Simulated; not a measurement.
Geometry relaxation, with input and output: TiSe2 (part 1 of 2)

System: TiSe2 (P-3m1, 3 atoms in the cell).
Method: DFT, r2SCAN, PAW with the program's default frozen-core files, scalar-relativistic, no spin polarisation.

The structure derives from an entry of the Crystallography Open Database. It belongs to a series of runs on one base structure; here: cell and atoms relaxed, PAW files. Figures and captions count atoms from 1; the log counts them from 0 in places.

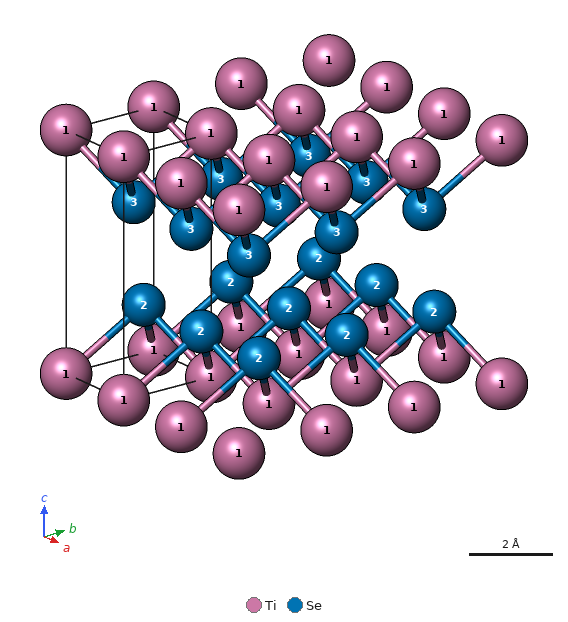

*The input geometry (ball-and-stick view of the cell of the calculation, repeated 3 × 3 × 1, seen slightly off an axis; atoms are numbered from 1 in the order of the input).*

Near neighbours in the crystal (not all of them lie inside the picture): Ti has 6 Se at 2.55 Å; Se has 3 Ti at 2.55 Å.

Summary:

```tsv
quantity	value
outcome	converged
space group (tolerance 0.01 Å)	P-3m1 (164)
electrons treated	44
free energy	−13464.5362 eV
Fermi energy	8.619 eV
pressure	0.01 GPa
final volume	69.30 Å³
largest force (length of the vector) at the end	under 0.001 eV/Å
final cell	a = 3.559 Å, b = 3.559 Å, c = 6.318 Å, α = 90.00°, β = 90.00°, γ = 120.00°
hardware	1 thread of Intel Xeon (Sapphire Rapids), 64 GiB of memory available, shared host
wall time	2.1 min
peak memory	0.69 GiB
```

Input:
```yaml
crystal:
  lattice:
    - [3.536, 0.0, 0.0]
    - [-1.768, 3.0622658278, 0.0]
    - [0.0, 0.0, 6.004]
  atoms:
    - { symbol: Ti, position: [0.0, 0.0, 0.0] }
    - { symbol: Se, position: [0.3333333333, 0.6666666667, 0.2552] }
    - { symbol: Se, position: [0.6666666667, 0.3333333333, 0.7448] }
kpoints:
  mp_grid: { grid: [12, 12, 6] }
scf:
  occupations: { method: fermi_dirac, width: 0.05 }
hamiltonian:
  xc: r2scan
  pseudopotentials: { kind: paw }
output:
  forces: true
  stress: true
relax:
  f_tol: 0.005
  max_steps: 50
  cell: {}
```

Run as:
```bash
dft run input.yaml --threads 1 --pin off --max-ram 3072MiB --backend cpu --events-out ev --progress --plain --runs-dir out
```

What the program printed:
```
Engine: dft, x86_64-unknown-linux-gnu
Pseudopotentials: kind: paw
Pseudopotential: Ti, paw, valence charge 12, recommended cutoff 500 eV (meta_gga), Ti.paw
Pseudopotential: Se, paw, valence charge 16, recommended cutoff 500 eV (meta_gga), Se.paw
Functional definition: r2SCAN
  parameter k0 = 0.174
  parameter k1 = 0.065
  parameter a1 = 4.9479
  exchange = r2scan_x(k0 = k0, k1 = k1, a1 = a1)
  correlation = r2scan_c
Crystal: 3 atoms, lattice volume = 65.012 Å³
Basis set: ecut = 500 eV, 1653 PW (Γ), exchange–correlation on 108×108×180 points (64 copies of the dense FFT grid, shifted against one another)
Bands: 27, of which v1, the nominal top of the filled ones, is band 22 counted from 1 (21 counted from 0)
Symmetry: 12 space group operations
Space group: P-3m1 (ITA 164), of the structure as read, at distance tolerance 4.0e-5 Å
k-points: 100 of 864
Non-local potential: Ti, projectors of the file, l = 0: 3, l = 1: 2, l = 2: 3, l = 3: 1
Non-local potential: Se, projectors of the file, l = 0: 2, l = 1: 2, l = 2: 3, l = 3: 1
PAW form: soft (Blöchl's): semilocal exchange-correlation on the pseudo side does not see the compensation charge
PAW frozen core: Ti, regenerated for the run's functional (the file was generated under x = pbe(κ = 0.804, μ = 0.2195149727645171), c = pbe(β = 0.06672455060314922))
PAW frozen core: Se, regenerated for the run's functional (the file was generated under x = pbe(κ = 0.804, μ = 0.2195149727645171), c = pbe(β = 0.06672455060314922))
PAW one-centre angular grid: Ti, 590 points (default); XC on 160 Gauss nodes
PAW one-centre angular grid: Se, 590 points (default); XC on 160 Gauss nodes
Initial density: superposition of atomic densities (neutral atoms: chi_scale 0, normalization atom), corrected by the library's trained network
Initial wavefunctions: pseudopotential atomic-orbital guess
Functional: x = r2scan, c = r2scan; τ floored in thin density (d = 2e-4 eV/Å³)
SCF iter   1: F=—  HF=-13464.578435 eV  |F-HF|=—  |Δ(HF+E_count)|=         —  Δρ=2.71e-2  dr2=9.78e-1  dr2_τ=3.83e-2  ethr=1.77e-3  ⟨swp⟩=5.5  Hψ=10072  notcnv=0
preconditioner: auto → Kerker (q_TF=auto, 2.556 Å⁻¹)  [metal: Δε(μ)=0.114 eV  Ē_g=7.923 eV  σ=0.050 eV  W_gap=0.43  n_scr=22 (ndim 8)  ℏωp=18.4 eV  f_vac=0.031  D(μ)=0.24/eV (n_scr^D=0)]
SCF iter   2: F=—  HF=-13464.515471 eV  |F-HF|=—  |Δ(HF+E_count)|=   6.30e-2  Δρ=1.11e-2  dr2=7.74e-2  dr2_τ=2.56e-2  ethr=1.77e-3  ⟨swp⟩=2.2  Hψ=4374  notcnv=0  defer=4
preconditioner: auto → LDOS  [metal: Δε(μ)=0.078 eV  Ē_g=7.412 eV  σ=0.050 eV  W_gap=0.36  n_scr=22 (ndim 8)  ℏωp=18.4 eV  f_vac=0.037  D(μ)=0.62/eV (n_scr^D=2)  β→1.0]
SCF iter   3: F=—  HF=-13464.512806 eV  |F-HF|=—  |Δ(HF+E_count)|=   2.66e-3  Δρ=1.87e-3  dr2=2.73e-3  dr2_τ=2.22e-4  ethr=1.76e-4  ⟨swp⟩=2.0  Hψ=4292  notcnv=0  defer=4
SCF iter   4: F=—  HF=-13464.513216 eV  |F-HF|=—  |Δ(HF+E_count)|=   4.10e-4  Δρ=8.10e-4  dr2=7.97e-4  dr2_τ=1.90e-5  ethr=6.20e-6  ⟨swp⟩=3.0  Hψ=5433  notcnv=0  defer=4
SCF iter   5: F=—  HF=-13464.513227 eV  |F-HF|=—  |Δ(HF+E_count)|=   1.12e-5  Δρ=2.96e-4  dr2=7.04e-5  dr2_τ=2.88e-6  ethr=1.81e-6  ⟨swp⟩=2.0  Hψ=3292  notcnv=0  defer=4
SCF iter   6: F=—  HF=-13464.513231 eV  |F-HF|=—  |Δ(HF+E_count)|=   3.75e-6  Δρ=4.48e-5  dr2=9.44e-7  dr2_τ=7.46e-8  ethr=1.60e-7  ⟨swp⟩=1.0  Hψ=2704  notcnv=0  defer=4
SCF iter   7: F=—  HF=-13464.513231 eV  |F-HF|=—  |Δ(HF+E_count)|=   6.62e-7  Δρ=1.59e-5  dr2=2.74e-7  dr2_τ=5.65e-9  ethr=2.27e-10  ⟨swp⟩=5.0  Hψ=8985  notcnv=0
SCF iter   8: F=-13464.513231 eV  HF=-13464.513231 eV  |F-HF|=6.29e-10  |Δ(HF+E_count)|=   7.63e-9  Δρ=1.22e-6  dr2=9.92e-10  dr2_τ=9.65e-11  ethr=2.27e-10  ⟨swp⟩=4.0  Hψ=8060  notcnv=0
SCF 1 converged in 8 iterations: F = -13464.513231 eV  dr2 = 9.92e-10
  greatest PAW one-centre occupation: 1.000 electrons in one spin orbital (limit 2), on the Ti atom at site 0 (counted from 0), in its partial waves of l = 1
relax step   1: F+E_penalty+E_count = -13464.51323120 eV  Δ(F+E_penalty+E_count) = +0.000e0 eV  max|allowed force component| = 1.682e-1 eV/Å  Δτ_max = 0.0000 Å  P = +0.927 GPa  Ω = 65.012 Å³  (8 SCF iters, dr2 threshold 1.00e-7 eV, accepted)
Crystal: 3 atoms, lattice volume = 71.535 Å³
Basis set: ecut = 500 eV, 1823 PW (Γ), exchange–correlation on 108×108×180 points (64 copies of the dense FFT grid, shifted against one another)
Initial density: handed on by an earlier stage of this run
Initial wavefunctions: those handed on with the density
iter 1 solved again at ethr=1.06e-3 eV; its pass at ethr=3.10e-3 eV (dr2=4.65e-1 eV) is discarded
SCF iter   1: F=—  HF=-13464.132644 eV  |F-HF|=—  |Δ(HF+E_count)|=         —  Δρ=1.62e-2  dr2=4.63e-1  dr2_τ=2.04e-1  ethr=1.06e-3  ⟨swp⟩=1.0  Hψ=13470  notcnv=0
preconditioner: auto → Resta (q_TF=auto, 2.516 Å⁻¹)  ε∞=6.5  [insulator: Δε(μ)=0.230 eV  Ē_g=7.490 eV  σ=0.050 eV  W_gap=0.81  n_scr=22 (ndim 8)  ℏωp=17.6 eV  f_vac=0.142  D(μ)=0.07/eV (n_scr^D=0)  ε∞_Penn≈6.5]
SCF iter   2: F=—  HF=-13464.513965 eV  |F-HF|=—  |Δ(HF+E_count)|=   3.81e-1  Δρ=1.28e-2  dr2=1.45e-1  dr2_τ=1.19e-2  ethr=1.05e-3  ⟨swp⟩=2.0  Hψ=4002  notcnv=0
preconditioner: auto → LDOS  [metal: Δε(μ)=0.053 eV  Ē_g=7.239 eV  σ=0.050 eV  W_gap=0.25  n_scr=22 (ndim 8)  ℏωp=17.6 eV  f_vac=0.139  D(μ)=0.48/eV (n_scr^D=2)  β→1.0]
SCF iter   3: F=—  HF=-13464.489162 eV  |F-HF|=—  |Δ(HF+E_count)|=   2.48e-2  Δρ=3.18e-3  dr2=7.03e-3  dr2_τ=5.65e-4  ethr=3.29e-4  ⟨swp⟩=2.1  Hψ=3840  notcnv=0
SCF iter   4: F=—  HF=-13464.490906 eV  |F-HF|=—  |Δ(HF+E_count)|=   1.74e-3  Δρ=1.14e-3  dr2=6.02e-4  dr2_τ=3.51e-5  ethr=1.60e-5  ⟨swp⟩=2.1  Hψ=4080  notcnv=0
SCF iter   5: F=—  HF=-13464.491475 eV  |F-HF|=—  |Δ(HF+E_count)|=   5.69e-4  Δρ=3.48e-4  dr2=1.00e-4  dr2_τ=2.98e-6  ethr=1.37e-6  ⟨swp⟩=2.0  Hψ=4834  notcnv=0
SCF iter   6: F=—  HF=-13464.491459 eV  |F-HF|=—  |Δ(HF+E_count)|=   1.61e-5  Δρ=1.06e-4  dr2=7.02e-6  dr2_τ=1.82e-7  ethr=2.28e-7  ⟨swp⟩=2.0  Hψ=4801  notcnv=0
SCF iter   7: F=—  HF=-13464.491461 eV  |F-HF|=—  |Δ(HF+E_count)|=   2.55e-6  Δρ=1.70e-5  dr2=3.29e-7  dr2_τ=1.42e-8  ethr=1.59e-8  ⟨swp⟩=3.0  Hψ=4997  notcnv=0
SCF iter   8: F=-13464.491461 eV  HF=-13464.491461 eV  |F-HF|=3.87e-9  |Δ(HF+E_count)|=   2.00e-8  Δρ=3.70e-6  dr2=9.31e-9  dr2_τ=2.64e-10  ethr=6.82e-10  ⟨swp⟩=4.0  Hψ=9689  notcnv=0
SCF 2 converged in 8 iterations: F = -13464.491461 eV  dr2 = 9.31e-9
relax step   2: F+E_penalty+E_count = -13464.49146142 eV  Δ(F+E_penalty+E_count) = +2.177e-2 eV  max|allowed force component| = 5.189e-1 eV/Å  Δτ_max = 0.1509 Å  P = +0.643 GPa  Ω = 71.535 Å³  energy of the carried Pulay correction = -1.162e-3 eV  (8 SCF iters, dr2 threshold 3.00e-7 eV, rejected (line search))
Crystal: 3 atoms, lattice volume = 67.580 Å³
Basis set: ecut = 500 eV, 1727 PW (Γ), exchange–correlation on 108×108×180 points (64 copies of the dense FFT grid, shifted against one another)
iter 1 solved again at ethr=5.96e-4 eV; its pass at ethr=3.10e-3 eV (dr2=2.62e-1 eV) is discarded
SCF iter   1: F=—  HF=-13464.587404 eV  |F-HF|=—  |Δ(HF+E_count)|=         —  Δρ=1.19e-2  dr2=2.63e-1  dr2_τ=7.58e-2  ethr=5.96e-4  ⟨swp⟩=1.0  Hψ=13851  notcnv=0
preconditioner: auto → LDOS  [metal: Δε(μ)=0.028 eV  Ē_g=7.344 eV  σ=0.050 eV  W_gap=0.14  n_scr=22 (ndim 8)  ℏωp=18.1 eV  f_vac=0.052  D(μ)=0.64/eV (n_scr^D=2)  β→1.0]
SCF iter   2: F=—  HF=-13464.652829 eV  |F-HF|=—  |Δ(HF+E_count)|=   6.54e-2  Δρ=2.10e-2  dr2=8.98e-1  dr2_τ=2.32e-2  ethr=5.96e-4  ⟨swp⟩=3.2  Hψ=4529  notcnv=0  recentre
preconditioner: auto → Kerker (q_TF=auto, 2.540 Å⁻¹)  [metal: Δε(μ)=0.043 eV  Ē_g=7.718 eV  σ=0.050 eV  W_gap=0.20  n_scr=22 (ndim 8)  ℏωp=18.1 eV  f_vac=0.065  D(μ)=0.20/eV (n_scr^D=0)  β→0.5]
SCF iter   3: F=—  HF=-13464.530897 eV  |F-HF|=—  |Δ(HF+E_count)|=   1.22e-1  Δρ=2.81e-3  dr2=3.78e-3  dr2_τ=8.62e-5  ethr=5.96e-4  ⟨swp⟩=2.0  Hψ=4166  notcnv=0
SCF iter   4: F=—  HF=-13464.533365 eV  |F-HF|=—  |Δ(HF+E_count)|=   2.47e-3  Δρ=3.65e-3  dr2=1.90e-2  dr2_τ=5.87e-4  ethr=8.60e-6  ⟨swp⟩=2.5  Hψ=4932  notcnv=0
SCF iter   5: F=—  HF=-13464.531430 eV  |F-HF|=—  |Δ(HF+E_count)|=   1.94e-3  Δρ=8.23e-4  dr2=8.39e-4  dr2_τ=2.03e-5  ethr=8.60e-6  ⟨swp⟩=2.0  Hψ=3786  notcnv=0
SCF iter   6: F=—  HF=-13464.531388 eV  |F-HF|=—  |Δ(HF+E_count)|=   4.12e-5  Δρ=3.42e-4  dr2=1.71e-4  dr2_τ=2.79e-6  ethr=1.91e-6  ⟨swp⟩=1.0  Hψ=2708  notcnv=0
SCF iter   7: F=—  HF=-13464.531381 eV  |F-HF|=—  |Δ(HF+E_count)|=   7.21e-6  Δρ=9.00e-5  dr2=1.37e-5  dr2_τ=2.62e-7  ethr=3.88e-7  ⟨swp⟩=2.0  Hψ=3661  notcnv=0
SCF iter   8: F=—  HF=-13464.531381 eV  |F-HF|=—  |Δ(HF+E_count)|=   1.59e-7  Δρ=5.42e-5  dr2=3.40e-6  dr2_τ=1.06e-7  ethr=3.11e-8  ⟨swp⟩=2.0  Hψ=4792  notcnv=0
SCF iter   9: F=—  HF=-13464.531380 eV  |F-HF|=—  |Δ(HF+E_count)|=   1.43e-6  Δρ=9.11e-6  dr2=6.25e-8  dr2_τ=2.66e-9  ethr=7.73e-9  ⟨swp⟩=1.0  Hψ=2704  notcnv=0
SCF iter  10: F=—  HF=-13464.531380 eV  |F-HF|=—  |Δ(HF+E_count)|=   5.08e-8  Δρ=3.66e-6  dr2=1.98e-8  dr2_τ=2.83e-10  ethr=1.42e-10  ⟨swp⟩=2.1  Hψ=3690  notcnv=0
SCF iter  11: F=—  HF=-13464.531380 eV  |F-HF|=—  |Δ(HF+E_count)|=   2.05e-9  Δρ=9.70e-7  dr2=1.14e-9  dr2_τ=2.11e-11  ethr=4.50e-11  ⟨swp⟩=2.0  Hψ=3269  notcnv=0
SCF iter  12: F=—  HF=-13464.531380 eV  |F-HF|=—  |Δ(HF+E_count)|=  6.00e-11  Δρ=2.87e-7  dr2=1.03e-10  dr2_τ=3.88e-12  ethr=2.59e-12  ⟨swp⟩=2.3  Hψ=3537  notcnv=0
SCF iter  13: F=-13464.531380 eV  HF=-13464.531380 eV  |F-HF|=5.46e-12  |Δ(HF+E_count)|=  1.82e-12  Δρ=7.77e-8  dr2=9.08e-12  dr2_τ=1.12e-13  ethr=1.00e-12  ⟨swp⟩=5.1  Hψ=10545  notcnv=0
SCF 3 converged in 13 iterations: F = -13464.531380 eV  dr2 = 9.08e-12
relax step   3: F+E_penalty+E_count = -13464.53137997 eV  Δ(F+E_penalty+E_count) = -1.815e-2 eV  max|allowed force component| = 1.549e-2 eV/Å  Δτ_max = 0.0542 Å  P = +0.302 GPa  Ω = 67.580 Å³  energy of the carried Pulay correction = -4.709e-4 eV  (13 SCF iters, accepted)
Crystal: 3 atoms, lattice volume = 68.573 Å³
Basis set: ecut = 500 eV, 1751 PW (Γ), exchange–correlation on 108×108×180 points (64 copies of the dense FFT grid, shifted against one another)
iter 1 solved again at ethr=2.27e-5 eV; its pass at ethr=3.10e-3 eV (dr2=9.99e-3 eV) is discarded
SCF iter   1: F=—  HF=-13464.526766 eV  |F-HF|=—  |Δ(HF+E_count)|=         —  Δρ=2.31e-3  dr2=8.63e-3  dr2_τ=5.32e-3  ethr=2.27e-5  ⟨swp⟩=2.0  Hψ=12934  notcnv=0
preconditioner: auto → LDOS  [metal: Δε(μ)=0.060 eV  Ē_g=7.439 eV  σ=0.050 eV  W_gap=0.29  n_scr=22 (ndim 8)  ℏωp=17.9 eV  f_vac=0.083  D(μ)=0.39/eV (n_scr^D=2)  β→1.0]
SCF iter   2: F=—  HF=-13464.543163 eV  |F-HF|=—  |Δ(HF+E_count)|=   1.64e-2  Δρ=5.87e-3  dr2=7.02e-2  dr2_τ=1.42e-3  ethr=1.96e-5  ⟨swp⟩=2.4  Hψ=5513  notcnv=0  recentre
SCF iter   3: F=—  HF=-13464.534568 eV  |F-HF|=—  |Δ(HF+E_count)|=   8.59e-3  Δρ=1.06e-3  dr2=1.28e-3  dr2_τ=1.89e-5  ethr=1.96e-5  ⟨swp⟩=2.9  Hψ=5106  notcnv=0
SCF iter   4: F=—  HF=-13464.534512 eV  |F-HF|=—  |Δ(HF+E_count)|=   5.63e-5  Δρ=1.90e-4  dr2=1.18e-5  dr2_τ=1.47e-6  ethr=2.90e-6  ⟨swp⟩=2.0  Hψ=3203  notcnv=0
SCF iter   5: F=—  HF=-13464.534526 eV  |F-HF|=—  |Δ(HF+E_count)|=   1.43e-5  Δρ=4.28e-5  dr2=7.02e-7  dr2_τ=4.60e-8  ethr=2.69e-8  ⟨swp⟩=2.7  Hψ=5011  notcnv=0
SCF iter   6: F=-13464.534526 eV  HF=-13464.534527 eV  |F-HF|=7.06e-8  |Δ(HF+E_count)|=   7.10e-7  Δρ=9.41e-6  dr2=9.83e-8  dr2_τ=6.66e-9  ethr=6.82e-10  ⟨swp⟩=4.7  Hψ=9845  notcnv=0
SCF 4 converged in 6 iterations: F = -13464.534526 eV  dr2 = 9.83e-8
relax step   4: F+E_penalty+E_count = -13464.53452646 eV  Δ(F+E_penalty+E_count) = -3.146e-3 eV  max|allowed force component| = 2.222e-2 eV/Å  Δτ_max = 0.0202 Å  P = +0.127 GPa  Ω = 68.573 Å³  energy of the carried Pulay correction = -6.482e-4 eV  (6 SCF iters, dr2 threshold 3.00e-7 eV, accepted)
Crystal: 3 atoms, lattice volume = 69.189 Å³
Basis set: ecut = 500 eV, 1775 PW (Γ), exchange–correlation on 108×108×180 points (64 copies of the dense FFT grid, shifted against one another)
iter 1 solved again at ethr=6.06e-6 eV; its pass at ethr=3.10e-3 eV (dr2=2.67e-3 eV) is discarded
SCF iter   1: F=—  HF=-13464.532144 eV  |F-HF|=—  |Δ(HF+E_count)|=         —  Δρ=1.29e-3  dr2=2.35e-3  dr2_τ=2.20e-3  ethr=6.06e-6  ⟨swp⟩=2.0  Hψ=12930  notcnv=0
preconditioner: auto → LDOS  [metal: Δε(μ)=0.058 eV  Ē_g=7.425 eV  σ=0.050 eV  W_gap=0.28  n_scr=22 (ndim 8)  ℏωp=17.9 eV  f_vac=0.092  D(μ)=0.39/eV (n_scr^D=2)  β→1.0]
SCF iter   2: F=—  HF=-13464.537637 eV  |F-HF|=—  |Δ(HF+E_count)|=   5.49e-3  Δρ=2.89e-3  dr2=1.81e-2  dr2_τ=3.38e-4  ethr=5.34e-6  ⟨swp⟩=2.0  Hψ=4905  notcnv=0  recentre
SCF iter   3: F=—  HF=-13464.535324 eV  |F-HF|=—  |Δ(HF+E_count)|=   2.31e-3  Δρ=6.37e-4  dr2=4.19e-4  dr2_τ=8.64e-6  ethr=5.34e-6  ⟨swp⟩=3.0  Hψ=5510  notcnv=0
SCF iter   4: F=—  HF=-13464.535320 eV  |F-HF|=—  |Δ(HF+E_count)|=   4.05e-6  Δρ=1.28e-4  dr2=5.05e-6  dr2_τ=6.66e-7  ethr=9.53e-7  ⟨swp⟩=2.0  Hψ=3211  notcnv=0
SCF iter   5: F=—  HF=-13464.535330 eV  |F-HF|=—  |Δ(HF+E_count)|=   9.77e-6  Δρ=2.52e-5  dr2=3.36e-7  dr2_τ=2.09e-8  ethr=1.15e-8  ⟨swp⟩=3.0  Hψ=5197  notcnv=0
SCF iter   6: F=-13464.535330 eV  HF=-13464.535330 eV  |F-HF|=2.48e-8  |Δ(HF+E_count)|=   2.35e-7  Δρ=6.44e-6  dr2=4.27e-8  dr2_τ=2.69e-9  ethr=6.82e-10  ⟨swp⟩=4.1  Hψ=9623  notcnv=0
SCF 5 converged in 6 iterations: F = -13464.535330 eV  dr2 = 4.27e-8
relax step   5: F+E_penalty+E_count = -13464.53533004 eV  Δ(F+E_penalty+E_count) = -8.036e-4 eV  max|allowed force component| = 6.161e-3 eV/Å  Δτ_max = 0.0112 Å  P = -0.015 GPa  Ω = 69.189 Å³  energy of the carried Pulay correction = -7.567e-4 eV  (6 SCF iters, dr2 threshold 3.00e-7 eV, accepted)
Crystal: 3 atoms, lattice volume = 69.252 Å³
iter 1 solved again at ethr=8.92e-8 eV; its pass at ethr=3.10e-3 eV (dr2=3.93e-5 eV) is discarded
```
